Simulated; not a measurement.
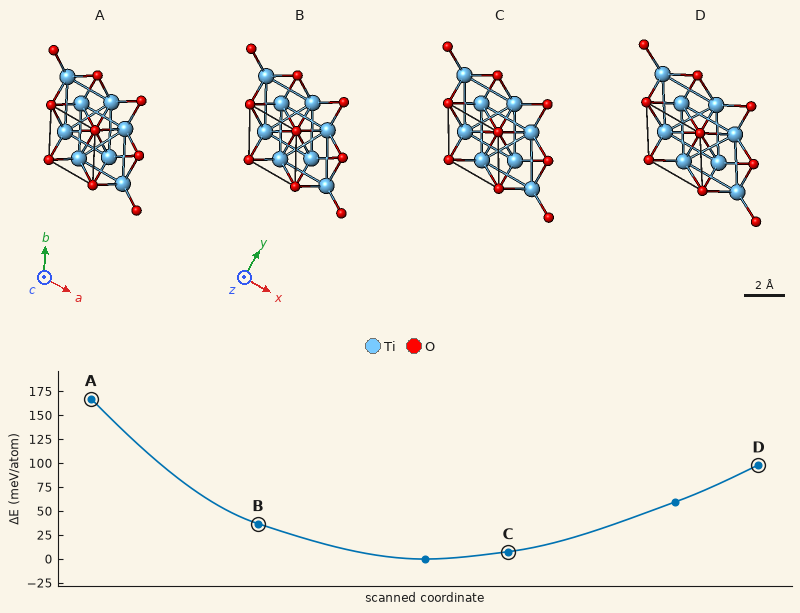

A scan of crystalline TiO (P6_3/mmc) along one coordinate. x, y and z are the Cartesian axes of the input. The picture is a ball-and-stick view of the cell of the calculation, repeated 2 × 2 × 1 with one cell outlined, seen along the c axis.

Theory: DFT r2SCAN+U, scalar-relativistic, plane waves, PAW. (plane-wave cutoff 500 eV; k-point mesh 12 × 12 × 6; occupations gaussian; smearing width 0.03 eV; U Ti 4.0 eV; no spin polarisation). Energies (free energies at the smearing named) are counted from the relaxed crystal.

### Which coordinate changes from frame to frame?

The cell is strained along x alone, with the atoms kept at their fractional coordinates. In the frames the strain is −0.10 (A), −0.05 (B), 0.025 (C), 0.10 (D). The lowest computed point lies at the strain 0.00 (0.0 meV/atom). The end points stand at 167.6 meV/atom (−0.10) and 98.3 meV/atom (0.10). The distortion takes the space group from P6_3/mmc to Cmcm. At the strain −0.10 the cell of the drawing goes a 2.863 → 2.577 Å, b 2.863 → 2.795 Å, γ 120.0° → 117.5°. The band gap on the mesh, 0.11 eV in the reference, closes at −0.10, −0.05, 0.025, 0.075, 0.10.

Cost: 6 of the runs behind this (r2SCAN+U single point; inputs of 4 atoms) needed 40 to 83 s of wall time each (median 71 s), on one thread of Intel Xeon at 2.5 GHz (Skylake/Cascade Lake). Launch command: `dft run input.yaml --threads 1 --pin off --max-ram 2560MiB --backend cpu --events-out ev --progress --plain --runs-dir out`. The hosts were shared with other jobs. The program was a development build.
